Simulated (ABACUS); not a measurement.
# Ni: single-point calculation at one volume of an equation of state (part 2 of 2)

Ni (Fm-3m, 1 atom in the cell); Kohn-Sham DFT of a periodic cell, PBE, PseudoDojo NC SR 0.5 PBE stringent, spin-polarised (ABACUS 3.10.1); cutoff 1428.6 eV, 12×12×12 k-mesh, fermi-dirac of 0.05 eV, collinear spins. The structure derives from a Materials Project entry. It belongs to a series of runs on one base structure; here: volume scaled by 0.98.

Geometry of the input (Å; fractional positions):
```
0.0000  1.7259  1.7259
1.7259  0.0000  1.7259
1.7259  1.7259  0.0000
Ni 0.0000  0.0000  0.0000
```

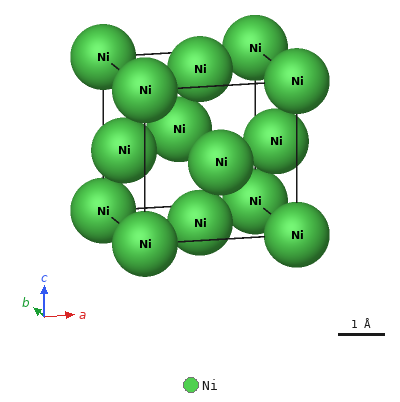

Figure 1. The structure as given in the input (spheres-only view of the cell 4 times as large as that of the calculation, set on its symmetry axes, seen slightly off an axis).

What the program printed, continued
```
----------------------------------------------------------
 E_KohnSham     -338.3942991449      -4604.0906390874
 E_Harris       -338.4543903202      -4604.9082214702
 E_Fermi        1.4560024443         19.8099295442
----------------------------------------------------------

 LCAO ALGORITHM --------------- ION=   1  ELEC=   3--------------------------------
          total magnetism (Bohr mag/cell) = 0.666632
       absolute magnetism (Bohr mag/cell) = 0.762225
                        nelec for spin up = 9.33332
                      nelec for spin down = 8.66668

 Density error is 0.00491825807238
----------------------------------------------------------
     Energy           Rydberg                 eV
----------------------------------------------------------
 E_KohnSham     -338.3942512407      -4604.0899873168
 E_Harris       -338.4107825926      -4604.3149078987
 E_Fermi        1.4562046696         19.8126809614
----------------------------------------------------------

 LCAO ALGORITHM --------------- ION=   1  ELEC=   4--------------------------------
          total magnetism (Bohr mag/cell) = 0.683416
       absolute magnetism (Bohr mag/cell) = 0.776969
                        nelec for spin up = 9.34171
                      nelec for spin down = 8.65829

 Density error is 0.00150597223004
----------------------------------------------------------
     Energy           Rydberg                 eV
----------------------------------------------------------
 E_KohnSham     -338.3942862764      -4604.0904640016
 E_Harris       -338.3713014630      -4603.7777395729
 E_Fermi        1.4571030654         19.8249042621
----------------------------------------------------------

 LCAO ALGORITHM --------------- ION=   1  ELEC=   5--------------------------------
          total magnetism (Bohr mag/cell) = 0.678212
       absolute magnetism (Bohr mag/cell) = 0.775665
                        nelec for spin up = 9.33911
                      nelec for spin down = 8.66089

 Density error is 0.000289300323922
----------------------------------------------------------
     Energy           Rydberg                 eV
----------------------------------------------------------
 E_KohnSham     -338.3942890436      -4604.0905016516
 E_Harris       -338.3892548711      -4604.0220082216
 E_Fermi        1.4571327714         19.8253084333
----------------------------------------------------------

 LCAO ALGORITHM --------------- ION=   1  ELEC=   6--------------------------------
          total magnetism (Bohr mag/cell) = 0.677655
       absolute magnetism (Bohr mag/cell) = 0.773776
                        nelec for spin up = 9.33883
                      nelec for spin down = 8.66117

 Density error is 0.000132763132667
----------------------------------------------------------
     Energy           Rydberg                 eV
----------------------------------------------------------
 E_KohnSham     -338.3942893543      -4604.0905058788
 E_Harris       -338.3957487295      -4604.1103616974
 E_Fermi        1.4571460564         19.8254891859
----------------------------------------------------------

 LCAO ALGORITHM --------------- ION=   1  ELEC=   7--------------------------------
          total magnetism (Bohr mag/cell) = 0.677293
       absolute magnetism (Bohr mag/cell) = 0.773464
                        nelec for spin up = 9.33865
                      nelec for spin down = 8.66135

 Density error is 6.57277734427e-05
----------------------------------------------------------
     Energy           Rydberg                 eV
----------------------------------------------------------
 E_KohnSham     -338.3942893814      -4604.0905062482
 E_Harris       -338.3938682200      -4604.0847760525
 E_Fermi        1.4570881731         19.8247016430
----------------------------------------------------------

 LCAO ALGORITHM --------------- ION=   1  ELEC=   8--------------------------------
          total magnetism (Bohr mag/cell) = 0.67718
       absolute magnetism (Bohr mag/cell) = 0.773429
                        nelec for spin up = 9.33859
                      nelec for spin down = 8.66141

 Density error is 2.88230213334e-05
----------------------------------------------------------
     Energy           Rydberg                 eV
----------------------------------------------------------
 E_KohnSham     -338.3942893870      -4604.0905063243
 E_Harris       -338.3942890625      -4604.0905019092
 E_Fermi        1.4570847776         19.8246554449
----------------------------------------------------------

 LCAO ALGORITHM --------------- ION=   1  ELEC=   9--------------------------------
          total magnetism (Bohr mag/cell) = 0.677273
       absolute magnetism (Bohr mag/cell) = 0.773481
                        nelec for spin up = 9.33864
                      nelec for spin down = 8.66136

 Density error is 3.18666855557e-06
----------------------------------------------------------
     Energy           Rydberg                 eV
----------------------------------------------------------
 E_KohnSham     -338.3942893877      -4604.0905063341
 E_Harris       -338.3945374192      -4604.0938809760
 E_Fermi        1.4570913646         19.8247450651
----------------------------------------------------------

 LCAO ALGORITHM --------------- ION=   1  ELEC=  10--------------------------------
          total magnetism (Bohr mag/cell) = 0.677271
       absolute magnetism (Bohr mag/cell) = 0.77348
                        nelec for spin up = 9.33864
                      nelec for spin down = 8.66136

 Density error is 1.3021151662e-06
----------------------------------------------------------
     Energy           Rydberg                 eV
----------------------------------------------------------
 E_KohnSham     -338.3942893879      -4604.0905063364
 E_Harris       -338.3942746792      -4604.0903062143
 E_Fermi        1.4570870113         19.8246858350
----------------------------------------------------------

 LCAO ALGORITHM --------------- ION=   1  ELEC=  11--------------------------------
          total magnetism (Bohr mag/cell) = 0.677269
       absolute magnetism (Bohr mag/cell) = 0.773477
                        nelec for spin up = 9.33863
                      nelec for spin down = 8.66137

 Density error is 5.46425174422e-07
----------------------------------------------------------
     Energy           Rydberg                 eV
----------------------------------------------------------
 E_KohnSham     -338.3942893878      -4604.0905063356
 E_Harris       -338.3942925598      -4604.0905494923
 E_Fermi        1.4570868842         19.8246841064
----------------------------------------------------------

 LCAO ALGORITHM --------------- ION=   1  ELEC=  12--------------------------------
          total magnetism (Bohr mag/cell) = 0.677268
       absolute magnetism (Bohr mag/cell) = 0.773477
                        nelec for spin up = 9.33863
                      nelec for spin down = 8.66137

 Density error is 2.07886051909e-07
----------------------------------------------------------
     Energy           Rydberg                 eV
----------------------------------------------------------
 E_KohnSham     -338.3942893878      -4604.0905063350
 E_Harris       -338.3942932544      -4604.0905589426
 E_Fermi        1.4570867309         19.8246820202
----------------------------------------------------------

 LCAO ALGORITHM --------------- ION=   1  ELEC=  13--------------------------------
          total magnetism (Bohr mag/cell) = 0.677269
       absolute magnetism (Bohr mag/cell) = 0.773477
                        nelec for spin up = 9.33863
                      nelec for spin down = 8.66137

 Density error is 4.47865469221e-08
----------------------------------------------------------
     Energy           Rydberg                 eV
----------------------------------------------------------
 E_KohnSham     -338.3942893879      -4604.0905063361
 E_KS(sigma->0) -338.3937932550      -4604.0837561014
 E_Harris       -338.3942892480      -4604.0905044334
 E_band         -18.9364626877       -257.6437925164
 E_one_elec     -159.7316674055      -2173.2608277561
 E_Hartree      92.8469816395        1263.2479923987
 E_xc           -43.7766316374       -595.6116295161
 E_Ewald        -227.7319797186      -3098.4525409932
 E_entropy(-TS) -0.0009922658        -0.0135004693
 E_descf        0.0000000000         0.0000000000
 E_exx          0.0000000000         0.0000000000
 E_Fermi        1.4570866827         19.8246813641
----------------------------------------------------------

 charge density convergence is achieved
 final etot is -4604.0905063 eV
 EFERMI = 19.824681364 eV

 STATE ENERGY(eV) AND OCCUPATIONS    NSPIN == 2
SPIN UP :
 1/72 kpoint (Cartesian) = 0.0000 0.0000 0.0000 (312 pws)
       1       -83.9871    0.000578704
       2       -44.2375    0.000578704
       3       -44.2375    0.000578704
       4       -44.2375    0.000578704
       5        10.3003    0.000578704
       6        17.1411    0.000578704
       7        17.1411    0.000578704
       8        17.1411    0.000578704
       9        18.4377    0.000578704
      10        18.4377    0.000578704
      11        44.6223        0.00000
      12        48.5120        0.00000
      13        48.5120        0.00000
      14        48.5120        0.00000

 2/72 kpoint (Cartesian) = 0.024142 0.024142 0.024142 (314 pws)
       1       -83.9842     0.00462963
       2       -44.2556     0.00462963
       3       -44.2401     0.00462963
       4       -44.2401     0.00462963
       5        10.5829     0.00462963
       6        17.0655     0.00462963
       7        17.2051     0.00462963
       8        17.2051     0.00462963
       9        18.4108     0.00462963
      10        18.4108     0.00462963
      11        43.1254        0.00000
      12        46.2290        0.00000
      13        47.7660        0.00000
      14        47.7660        0.00000

 3/72 kpoint (Cartesian) = 0.048284 0.048284 0.048284 (321 pws)
       1       -83.9763     0.00462963
       2       -44.3050     0.00462963
       3       -44.2471     0.00462963
       4       -44.2471     0.00462963
       5        11.3982     0.00462963
       6        16.8909     0.00462963
       7        17.3399     0.00462963
       8        17.3399     0.00462963
       9        18.3857     0.00462963
      10        18.3857     0.00462963
      11        39.0515        0.00000
      12        45.3388        0.00000
      13        46.7760        0.00000
      14        46.7760        0.00000

 4/72 kpoint (Cartesian) = 0.072426 0.072426 0.072426 (314 pws)
       1       -83.9654     0.00462963
       2       -44.3722     0.00462963
       3       -44.2567     0.00462963
       4       -44.2567     0.00462963
       5        12.6131     0.00462963
       6        16.7873     0.00462963
       7        17.3907     0.00462963
       8        17.3907     0.00462963
       9        18.5052     0.00462963
      10        18.5052     0.00462963
      11        34.7311        0.00000
      12        44.6332        0.00000
      13        46.0674        0.00000
      14        46.0674        0.00000

 5/72 kpoint (Cartesian) = 0.096567 0.096567 0.096567 (312 pws)
       1       -83.9546     0.00462963
       2       -44.4391     0.00462963
       3       -44.2662     0.00462963
       4       -44.2662     0.00462963
       5        13.8278     0.00462963
       6        17.1464     0.00462963
       7        17.3081     0.00462963
       8        17.3081     0.00462963
       9        18.7833     0.00462963
      10        18.7833     0.00462963
      11        30.7316        0.00000
      12        43.8209        0.00000
      13        45.6585        0.00000
      14        45.6585        0.00000

 6/72 kpoint (Cartesian) = 0.12071 0.12071 0.12071 (305 pws)
       1       -83.9466     0.00462963
       2       -44.4878     0.00462963
       3       -44.2732     0.00462963
       4       -44.2732     0.00462963
       5        14.4354     0.00462963
       6        17.2048     0.00462963
       7        17.2048     0.00462963
       8        18.3717     0.00462963
       9        19.0471     0.00462963
      10        19.0471     0.00462963
      11        27.4026    6.99786e-69
      12        43.2056        0.00000
      13        45.5070        0.00000
      14        45.5070        0.00000

[... levels at 138 further k points ...]

-------------------------------------------------
 Total Magnetism (uB)
-------------------------------------------------
                        Ni1         0.6772685951
-------------------------------------------------

 correction force for each atom along direction 1 is 9.93606e-14
 correction force for each atom along direction 2 is 2.80770e-15
 correction force for each atom along direction 3 is 4.24750e-14
------------------------------------------------------------------------------------------
 TOTAL-FORCE (eV/Angstrom)
------------------------------------------------------------------------------------------
                       Ni1         0.0000000000         0.0000000000         0.0000000000
------------------------------------------------------------------------------------------

----------------------------------------------------------------
 TOTAL-STRESS (KBAR)
----------------------------------------------------------------
       146.9137268959         0.0000000000         0.0000000000
         0.0000000000       146.9137268959        -0.0000000000
         0.0000000000        -0.0000000000       146.9137268959
----------------------------------------------------------------
 TOTAL-PRESSURE: 146.913727 KBAR

 --------------------------------------------
 !FINAL_ETOT_IS -4604.0905063361069551 eV
 --------------------------------------------
```

Key numbers

```json
{"quantity": "outcome", "value": "converged"}
{"quantity": "space group (tolerance 0.01 Å)", "value": "Fm-3m (225)"}
{"quantity": "electrons treated", "value": "18"}
{"quantity": "free energy", "value": "−4604.0905 eV"}
{"quantity": "Fermi energy", "value": "19.825 eV"}
{"quantity": "gap on the k-point mesh", "value": "none (metallic)"}
{"quantity": "net moment of the cell", "value": "0.68 μB"}
{"quantity": "integrated absolute moment", "value": "0.77 μB"}
{"quantity": "pressure", "value": "14.69 GPa"}
{"quantity": "largest force (length of the vector)", "value": "under 0.001 eV/Å"}
```

Notes

Points of doubt noted for this run: home made orbitals. The cell is under a pressure of 14.7 GPa at this level, so it is not at its volume of zero pressure.

Hardware used: 4 MPI ranks of Intel Xeon Platinum 8259CL (Skylake/Cascade Lake). The host was shared with other jobs.
